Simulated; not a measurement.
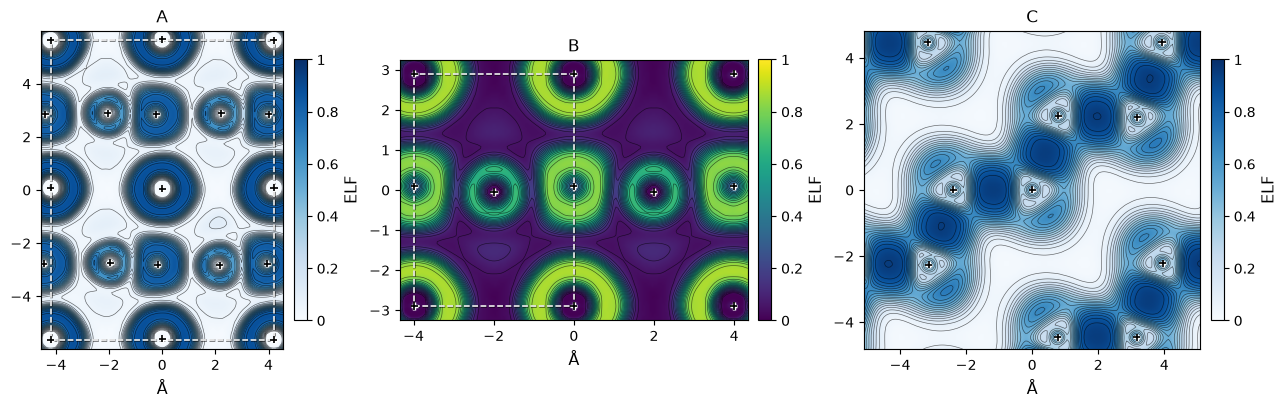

The electron localisation function of 3 systems, each on a plane through atoms (crosses mark nuclei in the plane).

All numbers below come from DFT PBE, scalar-relativistic, plane waves, PAW.

System 1: Ba₇Ti₈HO₂₄ (cell with a defect), the (011) plane of the calculation cell. Spin-polarised.

```xyz
40
Lattice="0.0000 0.0000 -8.4044 7.9705 0.0000 -4.2022 0.0000 -7.9705 -4.2022" Properties=species:S:1:pos:R:3 pbc="T T T"
Ba    4.0115   -0.0010   -8.4401
Ba    3.9809   -3.9582   -4.2445
Ba    3.9810   -4.0142   -8.4467
Ba    0.0275   -0.0010   -0.0436
Ba    0.0813   -0.0010   -4.2503
Ba    0.0608   -3.9955   -4.2373
Ba    0.0611   -3.9769   -8.4394
Ti    2.0908   -1.9670   -6.3988
Ti    2.0944   -1.9436   -2.2694
Ti    2.0943   -6.0280   -6.4713
Ti    2.0907   -6.0045  -10.6015
Ti    6.0349   -2.1135   -6.3999
Ti    5.9895   -1.9315  -10.6970
Ti    6.0347   -5.8590  -10.6022
Ti    5.9894   -6.0410   -6.4945
O     1.9987   -1.9880   -8.2170
O     1.9671   -2.0189   -4.0508
O     1.9672   -5.9536   -8.2526
O     1.9985   -5.9848  -12.4196
O     5.9796   -1.9627   -8.1924
O     6.0039   -2.0391  -12.4718
O     5.9796   -6.0099  -12.3948
O     6.0037   -5.9335   -8.2693
O     1.9455   -0.0012   -6.2608
O     1.9689   -0.0012   -1.9936
O     1.9607   -4.0046   -6.2250
O     1.9609   -3.9688  -10.4276
O     5.7865   -0.0010   -6.0596
O     5.9954   -0.0010  -10.4269
O     5.9735   -3.9767  -10.4279
O     5.9736   -3.9958   -6.2256
O     7.9145   -1.9896  -10.4273
O     7.9242   -1.9506   -6.2268
O     7.9240   -6.0224  -10.4289
O     7.9147   -5.9830  -14.6295
O     3.9534   -2.0491   -6.2547
O     3.9814   -2.0325  -10.4008
O     3.9535   -5.9235  -10.4573
O     3.9815   -5.9402   -6.1983
H     5.0308   -0.0010   -5.4399
```

System 2: BaTiO₃, the (011̄) plane of the conventional cell. Space group P4mm; computed without spin polarisation.

```xyz
5
Lattice="3.9853 0.0000 0.0000 0.0000 3.9853 0.0000 0.0000 0.0000 4.2022" Properties=species:S:1:pos:R:3 pbc="T T T"
Ba    0.0000    0.0000    4.1573
Ti    1.9926    1.9926    1.9837
O     1.9926    1.9926    0.1718
O     1.9926    0.0000    2.1868
O     0.0000    1.9926    2.1868
```

System 3: Si (cell charge −2, with a compensating background) (cell with a defect), the (011̄) plane of the calculation cell. 

```
Si
1.0
    -5.46968   -5.46968    5.46968
     5.46968    5.46968    5.46968
    -5.46968    5.46968   -5.46968
Si
31
Direct
  0.00000 0.52859 0.00000
  0.24288 0.75000 0.75088
  0.00000 0.99288 0.75088
  0.50000 0.75000 0.50000
  0.24912 0.99912 0.49200
  0.00000 0.25000 0.50000
  0.75088 0.75000 0.24288
  0.49200 0.99912 0.24912
  0.24912 0.24200 0.24912
  0.00000 0.50088 0.24288
  0.75088 0.99288 0.00000
  0.50000 0.25000 0.00000
  0.24288 0.50088 0.00000
  0.75712 0.25800 0.75712
  0.50800 0.50712 0.75712
  0.75712 0.50712 0.50800
  0.25205 0.50183 0.75183
  0.00000 0.75000 0.77859
  0.49978 0.49795 0.49978
  0.24817 0.75000 0.50022
  0.00000 0.99817 0.50022
  0.75183 0.50183 0.25205
  0.50022 0.75000 0.24817
  0.22141 0.97141 0.22141
  0.00000 0.25022 0.24817
  0.77859 0.75000 0.00000
  0.50022 0.99817 0.00000
  0.24817 0.25022 0.00000
  0.75183 0.00205 0.75183
  0.49978 0.24978 0.74795
  0.74795 0.24978 0.49978
```

Question: Match each panel to its system.

Answer: Panel A is system 1, Ba₇Ti₈HO₂₄: the plane holds Ba, Ti and O. Ti–O (1.79 Å): the ELF peaks at about 0.80 in the valence shell of O, 0.5 Å from its nucleus, and is about 0.30 at the midpoint (no shared electron pair shows on this line). Panel B is system 2, BaTiO₃: the plane holds Ba, Ti and O. Ba–O (2.80 Å): the ELF is about 0.15 at the midpoint: a closed-shell, largely ionic contact. Panel C is system 3, Si: the plane holds Si. Si–Si (2.38 Å): the ELF peaks at about 0.95 between the atoms.

Wall times: PBE cell relaxation (5 atoms), 2 min on 2 threads of Arm Neoverse V2; PBE relaxation (2 runs, 31 to 40 atoms), 2 to 3.5 min each on 4 to 8 threads of AMD EPYC (Zen 3). Launch command of the longest: `dft run input.yaml --threads 8 --pin off --max-ram 22528MiB --backend cpu --events-out ev --progress --plain --runs-dir out`. This isn't a like-for-like benchmark. The hosts were shared, and the program was a development build.
